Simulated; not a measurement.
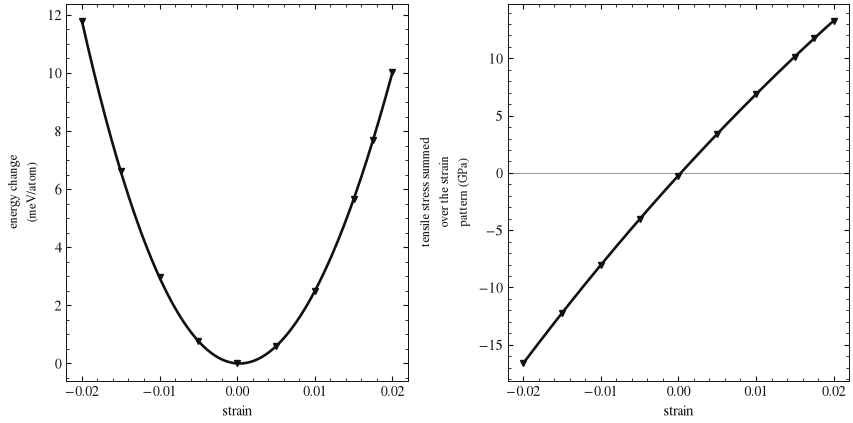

Plotted: energy change and tensile stress summed over the strain pattern against strain for AlNi, space group P4/mmm (No. 123).

Cell as given: a = 2.859 Å, b = 2.859 Å, c = 2.869 Å, α = 90.00°, β = 90.00°, γ = 90.00°; 2 atoms.

Calculation: homogeneous strain of a crystal along one Voigt pattern with engineering shear, fractional coordinates fixed, by plane-wave density functional theory with PAW datasets, free energies less that of the undisturbed cell; scalar-relativistic. Level: PBEsol, no spin polarisation.

- wave cutoff: 420 eV
- k mesh: 20×20×20
- occupations: Gaussian
- smearing width: 0.15 eV
- k shift: (0, 0, 0) (mesh steps)
- start: relaxed
- strain pattern: (1, 1, 0, 0, 0, 0) (xx yy zz yz xz xy with engineering shear)

Give the values behind the plot as a table.

| strain | energy change (meV/atom) | tensile stress summed over the strain pattern (GPa) |
| --- | --- | --- |
| −0.0200 | 11.80 | −16.6 |
| −0.0150 | 6.62 | −12.2 |
| −0.0100 | 2.96 | −8.0 |
| −0.0050 | 0.77 | −4.0 |
| 0.0000 | 0.00 | −0.2 |
| 0.0050 | 0.59 | 3.4 |
| 0.0100 | 2.49 | 6.9 |
| 0.0150 | 5.65 | 10.2 |
| 0.0175 | 7.69 | 11.7 |
| 0.0200 | 10.02 | 13.3 |

Caveats: no spin polarisation, a magnetic state may lie lower.

Time and hardware: 10 of the runs behind this (PBEsol single point; inputs of 2 atoms) needed 9.7 to 13 s of wall time each (median 10 s), on one thread of Intel Xeon 6975P-C (Granite Rapids). Launch command: `dft run input.yaml --threads 1 --pin off --max-ram 2560MiB --backend cpu --events-out ev --progress --plain --runs-dir out`. The hosts were shared with other jobs. The program was a development build.
